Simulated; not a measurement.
CsHgBr3: several calculations on one system

Part 1: Relaxation

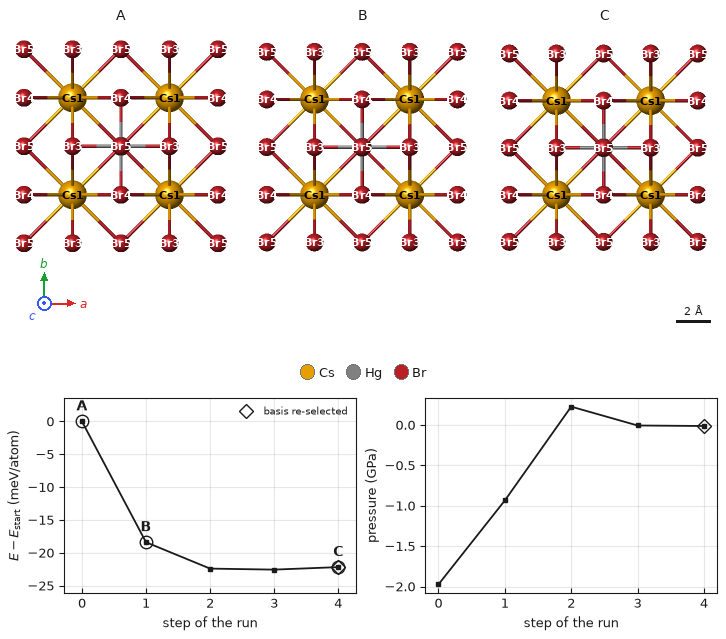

Frames of a relaxation of crystalline CsHgBr3 (set up in Pm-3m), marked on the history of the run. A ball-and-stick model of the cell of the calculation, seen along the c axis.

Level of theory: DFT r2SCAN, scalar-relativistic, plane waves, PAW.

Input
```yaml
crystal:
  lattice:
    - [5.77, 0.0, 0.0]
    - [0.0, 5.77, 0.0]
    - [0.0, 0.0, 5.77]
  atoms:
    - { symbol: Cs, position: [0.0, 0.0, 0.0] }
    - { symbol: Hg, position: [0.5, 0.5, 0.5] }
    - { symbol: Br, position: [0.0, 0.5, 0.5] }
    - { symbol: Br, position: [0.5, 0.0, 0.5] }
    - { symbol: Br, position: [0.5, 0.5, 0.0] }
basis:
  ecutwfc: 500
kpoints:
  mp_grid: { grid: [6, 6, 6] }
hamiltonian:
  xc: r2scan
scf:
  occupations: { method: gaussian, width: 0.1 }
output:
  forces: true
  stress: true
  eigenvalues: true
relax:
  adjacent_minimum: "off"
  f_tol: 0.005
  max_steps: 80
  cell: { stress_tol: 0.05 }
```

Launched with:
```bash
dft run input.yaml --threads 1 --pin off --max-ram 2560MiB --backend cpu --events-out ev --progress --plain --runs-dir out
```

**Describe the path.**

After 3 accepted moves (4 points after the start) the energy has fallen by 22.2 meV per atom. All forces vanish by symmetry, so only the cell relaxes. The pressure goes from −1.97 to −0.01 GPa. The SCF was repeated once at an unchanged geometry on a basis and grid sized afresh for the cell, which shifted the energy by 0.4 meV per atom at most. No atom moves by more than 0.005 Å relative to the cell. The volume changes by −8.5 %, with a = b = c 5.770 → 5.602 Å (−2.9 %). Among the contacts that change: Cs1–Br3 4.080 → 3.961 Å, Hg2–Br3 2.885 → 2.801 Å. The space group stays Pm-3m (No. 221). Energy changes below include the shifts from bases selected anew. From step 0 to 1: volume −5.1 %, energy −18.4 meV per atom. From step 1 to 4: volume −3.6 %, energy −3.8 meV per atom.

```csv
step,"E − E(0), meV/atom","pressure, GPa","volume, Å³/atom",note
0,0.00,-1.97,38.420,
1,-18.39,-0.93,36.464,
2,-22.40,0.23,34.869,
3,-22.56,-0.01,35.156,
4,-22.17,-0.01,35.156,"same geometry, new basis"
```

Part 2: A change

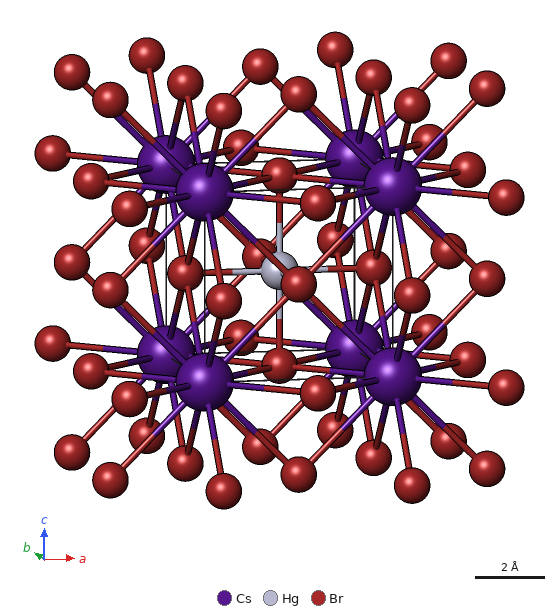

Reference structure: solid CsHgBr3 (set up in Pm-3m). A ball-and-stick model of the cell of the calculation, seen slightly off an axis.

All numbers below come from DFT r2SCAN, scalar-relativistic, plane waves, PAW. Settings: plane-wave cutoff 500 eV; k-point mesh 6 × 6 × 6; occupations gaussian; smearing width 0.1 eV; no spin polarisation.

Now this is done to it. Uniaxial strain along c, −2.0 %, is applied. The a and b axes and the atoms are relaxed.

Input file:
```yaml
crystal:
  lattice:
    - [5.6297484153, 0.0, 0.0]
    - [0.0, 5.6297484153, 0.0]
    - [0.0, 0.0, 5.4897049224]
  atoms:
    - { symbol: Cs, position: [0.0, 0.0, 0.0] }
    - { symbol: Hg, position: [0.5, 0.5, 0.5] }
    - { symbol: Br, position: [0.0, 0.5, 0.5] }
    - { symbol: Br, position: [0.5, 0.0, 0.5] }
    - { symbol: Br, position: [0.5, 0.5, 0.0] }
basis:
  ecutwfc: 500
kpoints:
  mp_grid: { grid: [6, 6, 6] }
hamiltonian:
  xc: r2scan
scf:
  occupations: { method: gaussian, width: 0.1 }
output:
  forces: true
  stress: true
  eigenvalues: true
relax:
  adjacent_minimum: "off"
  f_tol: 0.008
  max_steps: 40
  cell: { stress_tol: 0.015, fix: [c, angles] }
```

Run as
```bash
dft run input.yaml --threads 1 --pin off --max-ram 2560MiB --backend cpu --events-out ev --progress --plain --runs-dir out
```

### What is the effect?

It costs 1.5 meV per atom. The pressure goes from 0.0 to 0.2 GPa. The principal stresses (compression positive) are 0.7 GPa along c and none across it. The drawn cell changes as follows: a = b 5.602 → 5.636 Å (+0.6 %), c 5.602 → 5.490 Å (−2.0 %); the volume changes by −0.8 %. The atoms keep their places relative to the cell (all moves are under 0.005 Å). Some distances before and after: Br–Hg 2.801 → 2.745 to 2.818 Å, Br–Cs 3.961 → 3.934 to 3.985 Å. The space group (tolerance 0.01 Å) goes from Pm-3m (No. 221) to P4/mmm (No. 123).

Drawn alike, the variant:

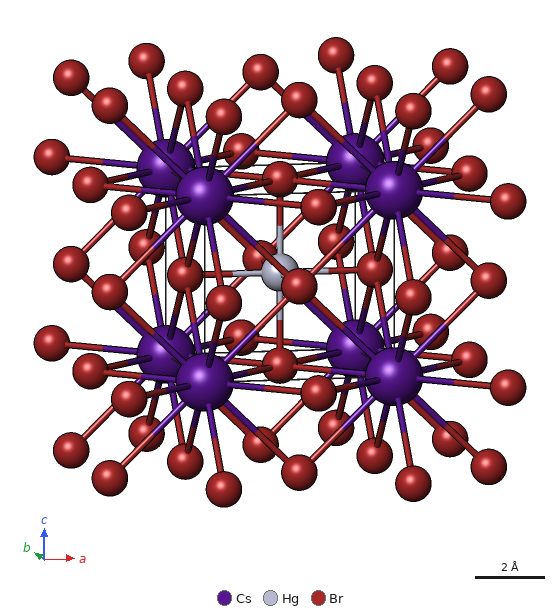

Part 3: Series

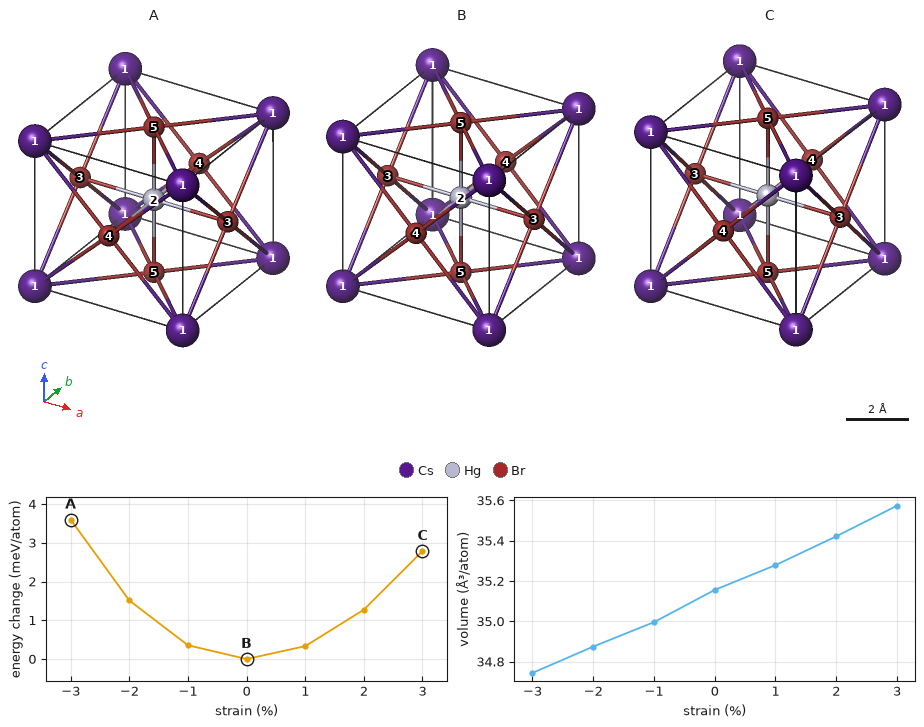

Members of a series of calculations on a crystal of CsHgBr3 (set up in Pm-3m), marked on the first curve. A ball-and-stick model of the cell of the calculation, seen from a free direction.

The calculation used DFT r2SCAN, scalar-relativistic, plane waves, PAW. (plane-wave cutoff 500 eV; k-point mesh 6 × 6 × 6; occupations gaussian; smearing width 0.1 eV; no spin polarisation)

Describe the series.

Answer. Uniaxial strain along c; a, b and atoms relaxed. A (strain −3.0 %): energy change 3.6 meV/atom, volume 34.74 Å³ per atom. B (strain 0.0 %): energy change 0.0 meV/atom, volume 35.16 Å³ per atom. C (strain 3.0 %): energy change 2.8 meV/atom, volume 35.57 Å³ per atom. The rest compares A with C. The drawn cell changes as follows: a = b 5.654 → 5.552 Å (−1.8 %), c 5.434 → 5.770 Å (+6.2 %); the volume changes by +2.4 %. Among the bonded contacts that change: Br–Hg 2.717 → 2.885 Å, Br–Cs 3.921 → 4.004 Å, Br–Cs 3.998 → 3.926 Å.

Wall-clock times with 5 atoms in the input, where recorded: r2SCAN single point, 15 s on one thread of Arm Neoverse V2; r2SCAN cell relaxation (7 runs), 94 s to 2.5 min each on one thread of Arm Neoverse V1. Each time covers all that its run computed. The hosts were shared, so the times are rough. The program was a development build.
